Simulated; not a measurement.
LiW4S8 (cell charge +1, with a compensating background) (cell with a defect)

```
W S Li
1.0
     3.12631    0.00000    0.00000
    -1.56315    2.70746    0.00000
     0.00000    0.00000   35.28411
W S Li
4 8 1
Direct
  0.66667 0.33333 0.41382
  0.66667 0.33333 0.75841
  0.33333 0.66667 0.24159
  0.33333 0.66667 0.58618
  0.66667 0.33333 0.19738
  0.66667 0.33333 0.54190
  0.33333 0.66667 0.36954
  0.33333 0.66667 0.71412
  0.66667 0.33333 0.28588
  0.66667 0.33333 0.63046
  0.33333 0.66667 0.45810
  0.33333 0.66667 0.80262
  0.33333 0.16667 0.07493
```

A point of a scan over the structure, not its minimum; PAW files of the earlier set (soft_1).

These are results of DFT LDA, scalar-relativistic, plane waves, PAW, not measurements.

Core electrons are frozen (PAW), and the valence fields are smoothed inside the atomic spheres.

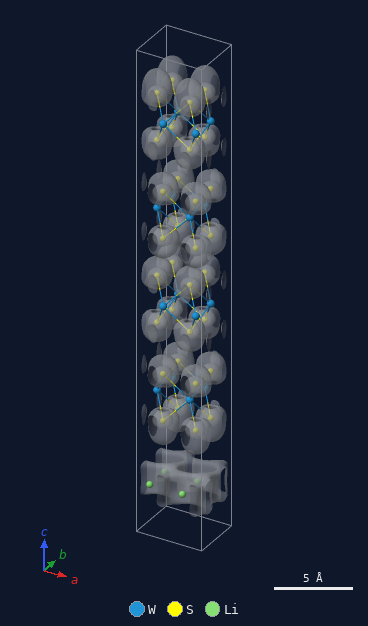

Figure 1. Isosurface of the ELF at 0.75 (grey), seen slightly off an axis. Only the valence region is drawn (cores and ρ < 0.01 e/Å³ removed). Sticks mark near contacts.

**Identify the bonds, lone pairs and shells in this picture.**

At this value the surface marks out eight regions wrapped around S (the valence shell of each) and sheets that run through the cell in two directions, counted in one cell of 13 atoms. Counts are for one cell; the picture repeats the cell along the surface. Along the contacts the grid gives the following. W–S (2.39 Å): the ELF peaks at about 0.85 in the valence shell of S, 0.8 Å from its nucleus, and is about 0.50 at the midpoint. Li–Li (3.13 Å): the ELF peaks at about 0.90 between the atoms.

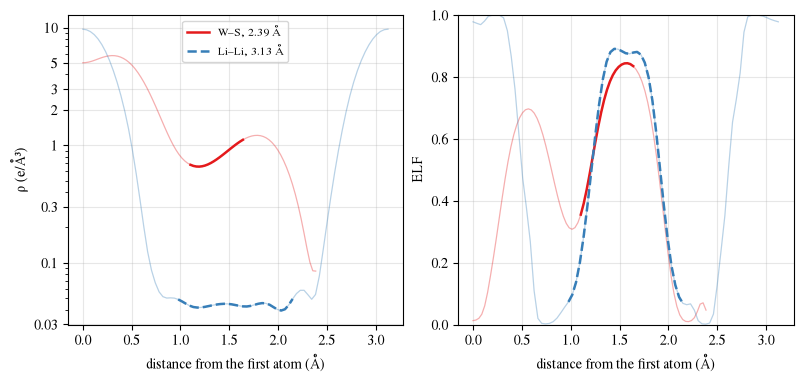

Figure 2. Valence electron density and ELF along straight lines between neighbouring atoms. Thin, pale parts lie inside the atomic spheres.

**Compare the contacts.**

W–S (2.39 Å): the density is about 0.66 e/Å³ at the midpoint; the ELF peaks at about 0.85 in the valence shell of S, 0.8 Å from its nucleus, and is about 0.50 at the midpoint.
Li–Li (3.13 Å): ρ at the midpoint is about 0.04 e/Å³; the ELF peaks at about 0.90 between the atoms.

**Does the calculation give a band gap?**

It has no gap at the Fermi level at this level of theory.

The LDA single point behind this (13 atoms in its input) took 2.4 min of wall time on 4 threads of Arm Neoverse N1, with a peak memory of 0.88 GiB. Command: `dft run input.yaml --threads 4 --pin off --max-ram 8192MiB --backend cpu --events-out ev --progress --plain --runs-dir out`. The host was shared with other jobs. The program was a development build.
